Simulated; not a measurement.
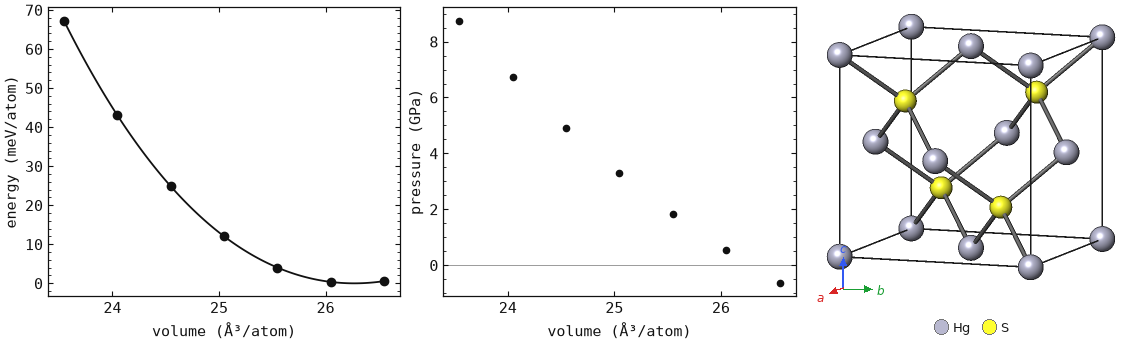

The plot gives the computed energy and pressure against volume for HgS, space group F-43m (No. 216). The conventional cell is drawn beside the plot.

Starting cell:
```xyz
2
Lattice="0.0000 2.9259 2.9259 2.9259 0.0000 2.9259 2.9259 2.9259 0.0000" Properties=species:S:1:pos:R:3 pbc="T T T"
Hg    0.0000    0.0000    0.0000
S     4.3888    4.3888    4.3888
```

Method: plane-wave DFT, no spin polarisation; energies at scaled volumes of the given cell, shape and fractions fixed, counted from the fit's minimum, third-order Birch-Murnaghan fit. Level: CAM-B3LYP.

k mesh 4×4×4; occupations Fermi–Dirac; smearing width 0.05 eV; potentials built-in PAW; wave cutoff 420 eV; density cutoff 1680 eV.

**Give the fitted equation-of-state parameters.**

A third-order Birch–Murnaghan fit gives V0 = 26.27 Å³/atom, B0 = 62.1 GPa and B′ = 4.6.

**Read off the course of the pressure.**

It falls from 8.75 GPa at volume 23.54 Å³/atom to −0.65 GPa at 26.55 Å³/atom, and changes sign near 26.27 Å³/atom.

Caveats: coarse k mesh; the functional was run on potentials made for another functional; spin-orbit coupling left out, heavy elements.

Run time: the CAM-B3LYP equation of state behind this (2 atoms in its input) needed 66 s on 2 threads of Intel Xeon Platinum 8581C (Emerald Rapids). The host was shared with other jobs. The program was a development build.
